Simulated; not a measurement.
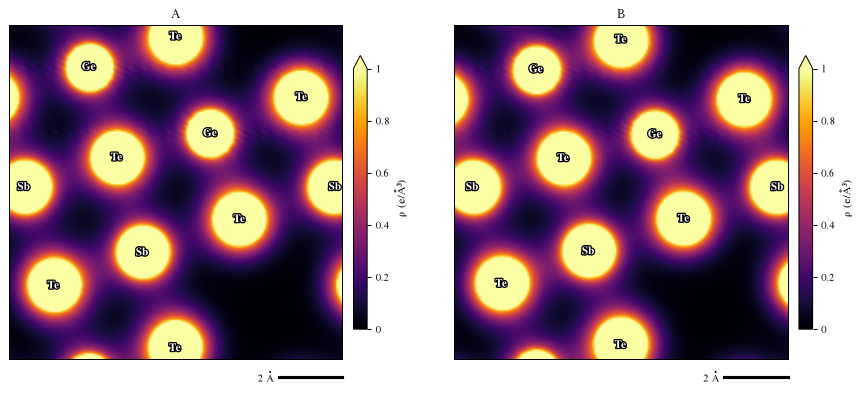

Ge₂Sb₂Te₅. The valence charge density (pseudo) of two cells that differ in size, on the (11̄0) plane of each (indices in the axes of the calculation cell), at one length scale and on one colour scale; one has 31.3 and the other 33.2 Å³ an atom.

The calculation used an electronic-structure code, Kohn-Sham DFT of a periodic cell, PBE, built-in PAW.

In a PAW calculation such maps are meaningful between the atoms, not at the nuclei.

The larger cell:

```
Te Sb Ge
1.0
     6.92913   -3.10635    0.00000
     6.92913    3.10635    0.00000
    -6.92087    0.00000    6.93772
Te Sb Ge
5 2 2
Direct
  0.59470 0.59470 0.38643
  0.79529 0.79529 0.19611
  0.00832 0.00832 0.00644
  0.20652 0.20652 0.80980
  0.39996 0.39996 0.59712
  0.90171 0.90171 0.58787
  0.11187 0.11187 0.41735
  0.28429 0.28429 0.18783
  0.49734 0.49734 0.01104
```

The smaller cell: a = 7.445 Å, b = 7.445 Å, c = 9.607 Å, α = 130.12°, β = 130.12°, γ = 48.29°.

### Which is the denser cell? Describe the effect of the change.

Panel B is the smaller cell, by 6 % in volume. From the larger cell to the smaller, the shortest Ge–Te contact goes from 2.86 to 2.80 Å, and the density at its midpoint from 0.34 to 0.36 e/Å³; Sb–Te goes from 2.99 to 2.93 Å, and the density at its midpoint from 0.33 to 0.35 e/Å³; the pressure goes from −1.7 to 0.9 GPa.

Timing: of two timed runs behind this (PBE single point; inputs of 9 atoms), the shorter needed 23 s of wall time and the longer 30 s, on 4 threads of AMD EPYC 7R13 (Zen 3). Launch command: `dft run input.yaml --threads 4 --pin off --max-ram 11264MiB --backend cpu --events-out ev --progress --plain --runs-dir out`. The hosts were shared with other jobs. The program was a development build.
